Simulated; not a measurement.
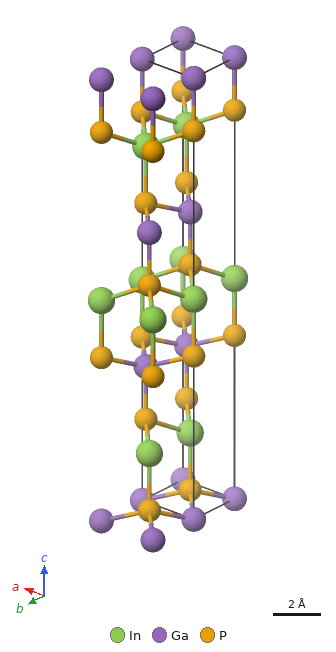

This is solid InGaP$_{2}$ (set up in R3m). The picture is a ball-and-stick view of the conventional cell (3 times the calculation's cell), repeated 1 × 2 × 1 with one cell outlined, seen from a free direction. Lengths and directions refer to the drawn axes.

All numbers below come from an electronic-structure code, DFT PBEsol, scalar-relativistic, plane waves, PAW. (plane-wave cutoff 420 eV; k-point mesh 12 × 12 × 12; occupations gaussian; smearing width 0.02 eV; no spin polarisation)

The variant: The crystal is put under a hydrostatic pressure of 25 GPa. Cell and atoms are relaxed at that pressure.

Question: What is the effect?

Answer: The drawn cell changes as follows: a = b 3.999 → 3.709 Å (−7.3 %), c 19.686 → 18.491 Å (−6.1 %); the volume changes by −19.2 %. The In atom moves most relative to the cell: 0.039 Å along −c. Largest moves by element: In 0.039 Å, P 0.032 Å, Ga 0.023 Å. Among the bonded contacts that change: Ga–P 2.420 → 2.236 Å, In–P 2.542 → 2.365 Å, Ga–P 2.348 → 2.197 Å, In–P 2.495 → 2.346 Å. The space group stays R3m (No. 160). Energy change: +281 meV per atom. Pressure: 0.0 GPa before, 25.0 GPa after. The gap on the k-mesh: 0.66 eV before, 0.74 eV after.

The changed structure in the same view:

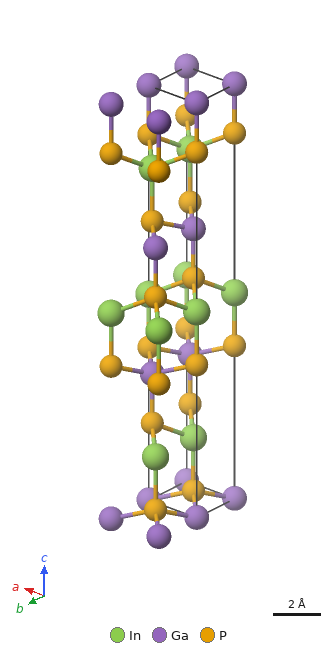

Of two of the runs behind this (inputs of 4 atoms), the shorter needed 91 s of wall time and the longer 2.8 min, on one thread of Arm Neoverse V2 or Intel Xeon 6975P-C (Granite Rapids). Among them: PBEsol cell relaxation, 2.8 min. Launch command: `dft run input.yaml --threads 1 --pin off --max-ram 2560MiB --backend cpu --events-out ev --progress --plain --runs-dir out`. The hosts were shared with other jobs. The program was a development build.
